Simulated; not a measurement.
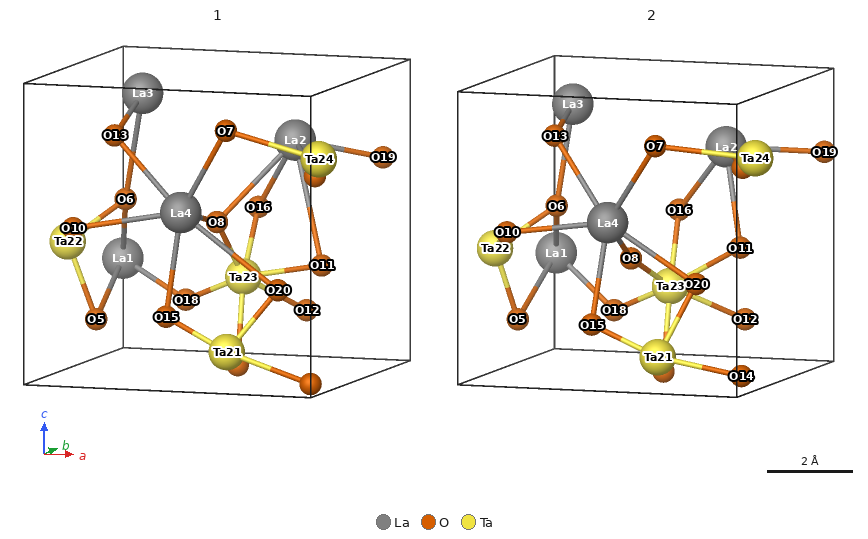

Two geometries of an amorphous cell of composition LaTaO$_{4}$ (coarse preliminary run), drawn at one scale. One is the start of a relaxation, the other its converged end. A ball-and-stick model of the cell of the calculation (origin shifted), seen slightly off an axis.

Level of theory: DFT PBEsol, scalar-relativistic, plane waves, PAW. Settings: plane-wave cutoff 420 eV; k-point mesh 1 × 1 × 1; occupations gaussian; smearing width 0.05 eV; no spin polarisation; cell relaxed at fixed shape; force threshold 0.05 eV/Å; at most 45 steps.

Question: Which geometry has the lower energy?

Answer: Structure 2 is the relaxed one. After 13 accepted moves (16 points after the start) the energy has fallen by 98.9 meV per atom. The largest force component goes from 1.6 to 0.028 eV/Å. Pressure: −5.70 GPa at the start and −0.15 GPa at the end. The line search rejected the trial step at point 12 of the run, counted from 0. At 2 points the geometry stayed and the basis and grid were re-selected for the new cell (energy shift of 2.8 meV per atom at most each time). An O atom moves most relative to the cell: 0.84 Å along [−1 −1 −3]. Largest moves by element: O 0.84 Å, La 0.77 Å, Ta 0.30 Å. Cell: a = b = c 7.194 → 6.995 Å (−2.8 %). Volume −8.1 %. Some distances before and after: La–O 4.064 → 2.806 Å, La–O 2.784 → 3.559 Å, La–O 3.080 → 2.449 Å, La–O 2.921 → 2.486 Å. New bonds form: La–O (4.06 → 2.81 Å). Bond angles that change, for instance: O–La–O 119.0° → 144.7°, O–La–O 108.7° → 83.4°, La–O–La 151.0° → 126.5°.

Limits of the set-up: the periodic images lie only 7.2 Å apart, so the values are limited by the cell's size.

The PBEsol cell relaxation behind this (24 atoms in its input) needed 22 s (wall time) on 8 threads of Arm Neoverse V1, with a peak memory of 0.54 GiB. The command was `dft run input.yaml --threads 8 --pin off --max-ram 14336MiB --backend cpu --events-out ev --progress --plain --runs-dir out`. The host was shared, so the time is rough. The program was a development build.
